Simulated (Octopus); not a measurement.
# TiO (P-62m) in Octopus: reference runs

Reference runs on TiO: the cell as given.

Program: Octopus 16.4. These are calculated values, not measurements. Logs are shortened: lines on timing, memory, paths and dates and some standing lists are left out, and cuts for length are marked.

## 1. Starting point

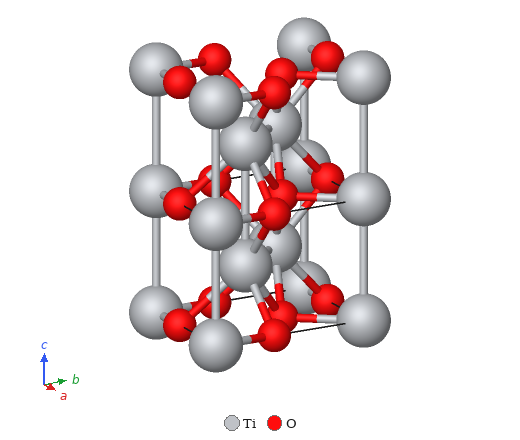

The structure, seen slightly off an axis (titanium light grey, oxygen red).

The cell comes from a database or a generator and needn't be the stable form of this composition.

## 2. Single point, PBEsol

File inp:

```
CalculationMode = gs
UnitsOutput = eV_Angstrom
PeriodicDimensions = 3
ExperimentalFeatures = yes
PseudopotentialSet = pseudodojo_pbesol
%LatticeParameters
 1*angstrom | 1*angstrom | 1*angstrom
%
%LatticeVectors
 4.989087772 | 0 | 0
 -2.494543886 | 4.3206767523 | 0
 0 | 0 | 2.87331344
%
%ReducedCoordinates
 "Ti" | 0 | 0 | 0
 "Ti" | 0.3333333333 | 0.6666666667 | 0.5
 "Ti" | 0.6666666667 | 0.3333333333 | 0.5
 "O" | 0 | 0.39444076 | 0
 "O" | 0.39444076 | 0 | 0
 "O" | 0.60555924 | 0.60555924 | 0
%
%Spacing
 0.12472719*angstrom | 0.12472719*angstrom | 0.12492667*angstrom
%
DerivativesOrder = 8
%KPointsGrid
 6 | 6 | 9
%
KPointsUseSymmetries = yes
XCFunctional = gga_x_pbe_sol + gga_c_pbe_sol
SmearingFunction = fermi_dirac
Smearing = 0.05*eV
ExtraStates = 16
Eigensolver = chebyshev_filter
ConvRelDens = 3e-7
MaximumIter = 120
Mixing = 0.2
%Output
 density | cube
 elf | cube
 potential | cube
%
```

Potentials or basis: pseudodojo_pbesol (PseudoDojo 0.4, PBEsol).

On the command line:

```
OMP_NUM_THREADS=1 octopus > out.log
```

out.log:

```text
Running octopus

[... 13 lines left out ...]

Input: [AllElectronType = no]
Input: [PseudopotentialSet = pseudodojo_pbesol]
Reading Coordinates from ReducedCoordinates block

****************************** Species *******************************
  Species 'Ti'
    type             : pseudopotential
    file             : 'Ti.upf'
    file format      : UPF2
    valence charge   : 12.0
    atomic number    :  22
    form on file     : kleinman-bylander
    lmax             : 2
    llocal           : -1
    projectors per l : 2
    total projectors : 6
    application form : kleinman-bylander
    orbitals         : 10
    bound orbitals   : 10

  Species 'O'
    type             : pseudopotential
    file             : 'O.upf'
    file format      : UPF2
    valence charge   : 6.0
    atomic number    :   8
    form on file     : kleinman-bylander
    lmax             : 2
    llocal           : -1
    projectors per l : 2
    total projectors : 6
    application form : kleinman-bylander
    orbitals         :  4
    bound orbitals   :  4

**********************************************************************

***************************** Symmetries *****************************
Space group No.  189
International: P-62m
Schoenflies: D3h^3
Info: The system has    12 symmorphic symmetries that can be used.
  Index                Rotation matrix                      Fractional translations
    1 :     1   0   0     0   1   0     0   0   1      0.000000    0.000000    0.000000
    2 :    -1  -1   0     1   0   0     0   0  -1      0.000000    0.000000    0.000000
    3 :     0   1   0    -1  -1   0     0   0   1      0.000000    0.000000    0.000000
    4 :     1   0   0     0   1   0     0   0  -1      0.000000    0.000000    0.000000
    5 :    -1  -1   0     1   0   0     0   0   1      0.000000    0.000000    0.000000
    6 :     0   1   0    -1  -1   0     0   0  -1      0.000000    0.000000    0.000000
    7 :     0   1   0     1   0   0     0   0   1      0.000000    0.000000    0.000000
    8 :    -1  -1   0     0   1   0     0   0  -1      0.000000    0.000000    0.000000
    9 :     1   0   0    -1  -1   0     0   0   1      0.000000    0.000000    0.000000
   10 :     0   1   0     1   0   0     0   0  -1      0.000000    0.000000    0.000000
   11 :    -1  -1   0     0   1   0     0   0   1      0.000000    0.000000    0.000000
   12 :     1   0   0    -1  -1   0     0   0  -1      0.000000    0.000000    0.000000
Info: The system also has     0 nonsymmorphic symmetries (not used for electrons).
**********************************************************************

Input: [CurvMethod = curv_affine]
Input: [DerivativesStencil = stencil_stargeneral]

****************************** Lattice *******************************
  Lattice Vectors [A]
    4.989088    0.000000    0.000000
   -2.494544    4.320677    0.000000
    0.000000    0.000000    2.873313
  Cell volume =            61.9378 [A^3]
  Reciprocal-Lattice Vectors [A^-1]
    1.259386    0.727107   -0.000000
    0.000000    1.454213    0.000000
    0.000000   -0.000000    2.186739
  Cell angles [degree]
    alpha =   90.000
    beta  =   90.000
    gamma =  120.000
**********************************************************************

Checking if the generated full k-point grid is symmetric

    35 k-points generated from parameters :
 ---------------------------------------------------
    n =    6    6    9

    s1  =  0.00  0.00  0.50

   index |      weight  |             coordinates              |
       1 |     0.003086 |    0.000000    0.000000    0.000000  |
       2 |     0.018519 |    0.166667    0.000000    0.000000  |
       3 |     0.006173 |    0.000000    0.000000    0.111111  |
[... 108 lines left out ...]
      Block       3 contains       4 states:       9 -      12
      Block       4 contains       4 states:      13 -      16
      Block       5 contains       4 states:      17 -      20
      Block       6 contains       4 states:      21 -      24
      Block       7 contains       4 states:      25 -      28
      Block       8 contains       4 states:      29 -      32
      Block       9 contains       4 states:      33 -      36
      Block      10 contains       4 states:      37 -      40
      Block      11 contains       3 states:      41 -      43
Info: Ground-state allocation done.
Info: Could not find 'restart/gs' directory for restart.
[... 18 lines left out ...]
** Warning:
**   Cannot do LCAO for all states because there are not enough atomic orbitals.
**   Required: 43. Available: 42. 1 orbitals will be randomized.

Info: Unnormalized total charge =     53.991170
Info: Renormalized total charge =     54.000000

** Warning:
**   Symmetrization discrepancy ratio (scalar) =  1.92583E-04

Info: Setting up Hamiltonian.
Info: Performing initial LCAO calculation with     42 orbitals.
Info: Getting Hamiltonian matrix elements.

Eigenvalues [eV]
 #st  Spin   Eigenvalue      Occupation
#k =       1, k = (  0.000000,  0.000000,  0.000000)
   1   --   -49.158928       2.000000
   2   --   -49.064308       2.000000
   3   --   -48.899343       2.000000
   4   --   -25.968404       2.000000
   5   --   -25.968342       2.000000
   6   --   -25.662147       2.000000
[... 34 lines left out ...]
  41   --    17.797550       0.000000
  42   --    20.619197       0.000000
#k =       2, k = (  0.166667,  0.000000,  0.000000)
   1   --   -49.092424       2.000000
   2   --   -49.008216       2.000000
   3   --   -48.840031       2.000000
   4   --   -25.979875       2.000000
   5   --   -25.916146       2.000000
   6   --   -25.582704       2.000000
[... 34 lines left out ...]
  41   --    18.219093       0.000000
  42   --    20.986870       0.000000
[... 33 further k-points ...]
Fermi energy =    10.783394 eV
Generating random wavefunctions for states       43 and above
Orthogonalizing wavefunctions.
Info: Ground-state restart information will be written to 'restart/gs'.
Info: SCF using complex wavefunctions.
Info: Starting SCF iteration.

** Warning:
**   Symmetrization discrepancy ratio (scalar) =  1.76346E-02

*********************** SCF CYCLE ITER #    1 ************************
 etot  = -6.21123716E+03 abs_ev   =  9.13E+01 rel_ev   =  1.09E-01
 ediff =        2.28E+02 abs_dens =  5.05E+00 rel_dens =  9.34E-02
Matrix vector products: 875
Converged eigenvectors: 0

#  State  KPoint  Eigenvalue [eV]  Occupation    Error
      1       1      -49.162782    2.000000   ( 3.0E-05)
      1       2      -49.156470    2.000000   ( 5.2E-05)
      1       3      -49.154370    2.000000   ( 7.3E-05)
      1       5      -49.148216    2.000000   ( 1.3E-04)
      1       4      -49.145200    2.000000   ( 8.9E-05)
      1       7      -49.140501    2.000000   ( 1.4E-04)
      1       6      -49.137211    2.000000   ( 9.9E-05)
      1       8      -49.132936    2.000000   ( 7.5E-05)
[... 23 lines left out ...]
     43      26       20.145698    0.000000   ( 1.8E-01)
     43      22       20.212018    0.000000   ( 2.2E-01)
     43       7       20.313966    0.000000   ( 2.0E-01)
     43      25       20.423475    0.000000   ( 2.1E-01)
     43      17       20.466638    0.000000   ( 1.8E-01)
     43      11       20.493715    0.000000   ( 2.5E-01)
     43      23       20.665005    0.000000   ( 1.8E-01)
     43      19       21.391347    0.000000   ( 2.3E-01)

Density of states:

-----------------------%----------------------------------------------
-----------------------%----------------------------------------------
-----------------------%----------------------------------------------
-----------------------%----------------------------------------------
-----------------------%----------------------------------%-----------
-----------------------%---------------------------------%%-----------
%----------------------%----------------------%%---------%%-----------
%----------------------%---------%------------%%%--------%%%----------
%----------------------%---------%------------%%%-----%--%%%----------
%----------------------%---------%-----------%%%%-----%%%%%%-----%%%--
                                                        ^

Fermi energy =     7.919389 eV

**********************************************************************

*********************** SCF CYCLE ITER #    2 ************************
 etot  = -6.19568692E+03 abs_ev   =  3.29E+00 rel_ev   =  3.96E-03
 ediff =        5.71E-01 abs_dens =  2.10E+00 rel_dens =  3.89E-02
Matrix vector products: 875
Converged eigenvectors: 0
[... 211 lines left out ...]
*********************** SCF CYCLE ITER #   20 ************************
 etot  = -6.19634013E+03 abs_ev   =  1.04E-05 rel_ev   =  1.25E-08
 ediff =        1.47E-06 abs_dens =  1.61E-06 rel_dens =  2.97E-08
Matrix vector products: 875
Converged eigenvectors: 109

#  State  KPoint  Eigenvalue [eV]  Occupation    Error
      1       1      -50.774821    2.000000   ( 1.1E-08)
      1       2      -50.769774    2.000000   ( 1.7E-08)
      1       3      -50.767737    2.000000   ( 1.2E-08)
      1       5      -50.762767    2.000000   ( 1.7E-08)
      1       4      -50.760671    2.000000   ( 1.8E-08)
      1       7      -50.756893    2.000000   ( 1.7E-08)
      1       6      -50.753795    2.000000   ( 1.7E-08)
      1      10      -50.750071    2.000000   ( 1.7E-08)
[... 23 lines left out ...]
     43      27       18.427174    0.000000   ( 1.3E-02)
     43      19       18.921946    0.000000   ( 5.6E-03)
     43      23       19.016527    0.000000   ( 4.0E-02)
     43      14       19.076355    0.000000   ( 3.4E-02)
     43      17       19.100300    0.000000   ( 4.3E-02)
     43       8       19.686094    0.000000   ( 6.5E-03)
     43       3       20.362945    0.000000   ( 6.0E-03)
     43       1       20.591613    0.000000   ( 1.8E-02)

Density of states:

-----------------------%----------------------------------------------
-----------------------%----------------------------------------------
-----------------------%----------------------------------------------
-----------------------%----------------------------------------------
-----------------------%----------------------------------%-----------
-----------------------%---------------------------------%%-----------
-----------------------%------------%--------------------%%%----------
%----------------------%------------%-----------%%%------%%%----------
%----------------------%------------%-----------%%%----%-%%%----------
%%---------------------%%-----------%-----------%%%%--%%%%%%-%%%%-%---
                                                        ^

Fermi energy =     7.298781 eV

**********************************************************************

Info: SCF converged in   20 iterations

** Warning:
**   Some of the states are not fully converged!

Info: Number of matrix-vector products:      17500
Info: Writing output to static/

Info: Finished writing information to 'restart/gs'.

Octopus emitted 25 warnings.
```

Wall time 18 min (1 thread of Arm Neoverse V2, shared host); peak memory 2.4 GiB.

Results:

* Free energy: -6196.3452 eV
* Largest force: 0.033 eV/Å
* Band gap on the k mesh: none (metal or under the smearing width)

Forces on the atoms (eV/Å):
```
Ti   0.000  0.000  0.000
Ti   0.000  0.000  0.000
Ti   0.000  0.000  0.000
O    0.017 -0.029  0.000
O   -0.033  0.000  0.000
O    0.017  0.029  0.000
```

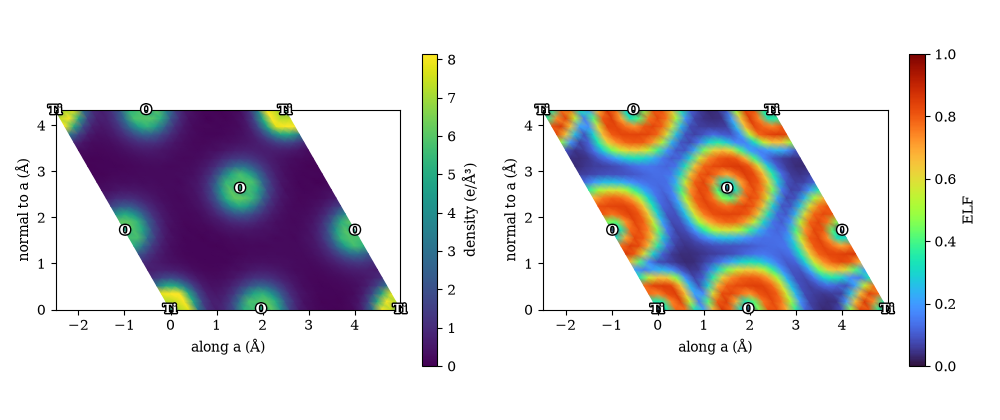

Density (left) and ELF (right) in the ab plane at z = 0.000 (fractional), which holds Ti and O. Only atoms in the plane are labelled. Both are smooth pseudo-fields of the valence electrons: close to the nuclei they are not physical.

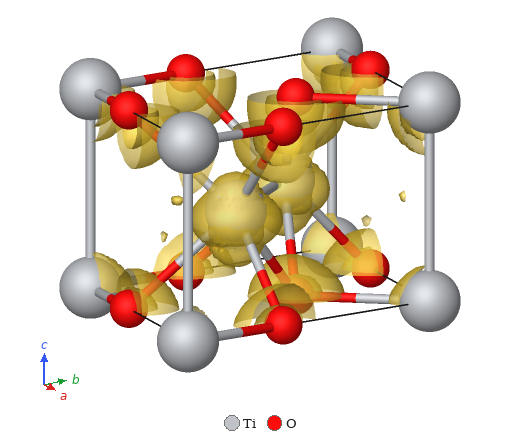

Surface of ELF = 0.79, just under the lower of the main maxima, in one cell; it is cut at the cell's faces.

Maxima of ELF: 0.87 in the shell around O, 0.6 Å from O; 0.85 on the O–Ti line, 0.7 Å from O; 0.84 beside O, off the lines to its neighbours, 0.7 Å from O.

Caveat: semilocal functionals often make such compounds metallic where correlation or magnetic order opens a gap, which also shifts bond lengths.
